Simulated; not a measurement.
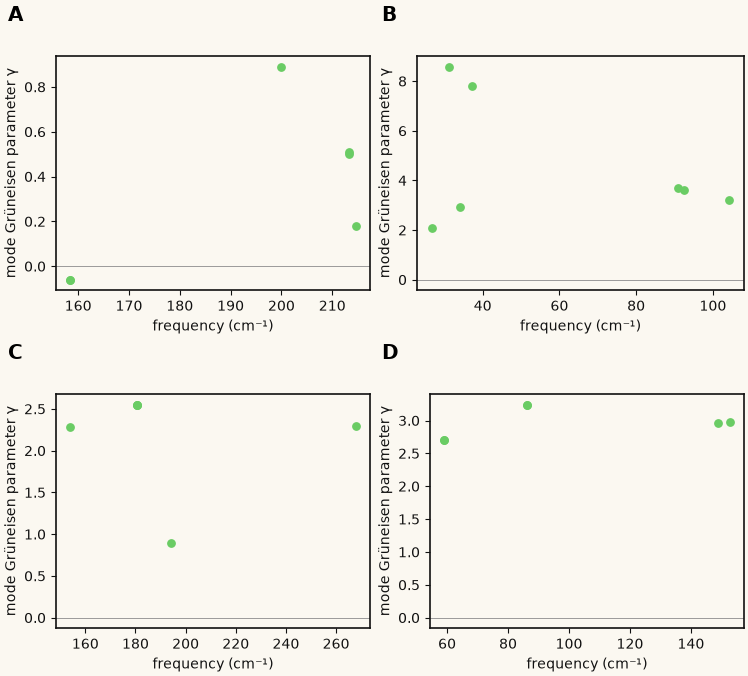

Each panel shows the mode Grüneisen parameters against frequency for one of these solids: Au, Fm-3m (No. 225), 17.0 Å³/atom; Mo, Im-3m (No. 229), 15.3 Å³/atom; PtSe₂, P-3m1 (No. 164), 19.8 Å³/atom; Sn, I4/mmm (No. 139), 26.5 Å³/atom.

Method: mode Grüneisen parameters, minus d ln(frequency) over d ln(volume), from cells at 0.98 and 1.02 times the rest volume with shape and atoms relaxed, modes matched by rank; plane waves with PAW datasets, Γ-centred k mesh. Level: PBEsol, no spin polarisation.

Which panel belongs to which solid?

A is PtSe₂ (modes from 158.4 to 214.6 cm⁻¹); B is Sn (modes from 26.7 to 104.2 cm⁻¹); C is Mo (modes from 153.9 to 267.8 cm⁻¹); D is Au (modes from 59.0 to 152.7 cm⁻¹).

For Au, limits of the calculation: metal sensitive to the k mesh.

For Mo, limits of the calculation: levels loosely converged; metal sensitive to the k mesh.

For PtSe₂, limits of the calculation: metal sensitive to the k mesh.

For Sn, limits of the calculation: levels loosely converged; metal sensitive to the k mesh; vibrations at or below zero.

Timing: 24 timed runs behind this took 1.1 s to 4.6 min of wall time each (median 41 s), on one thread of various AMD EPYC, Arm Neoverse and Intel Xeon processors. For example: PBEsol single point (4 runs), 1.1 to 2.5 s each; PBEsol phonon run (12 runs), 31 s to 4.6 min each. Each time covers all that its run computed. The hosts were shared, and the program was a development build.
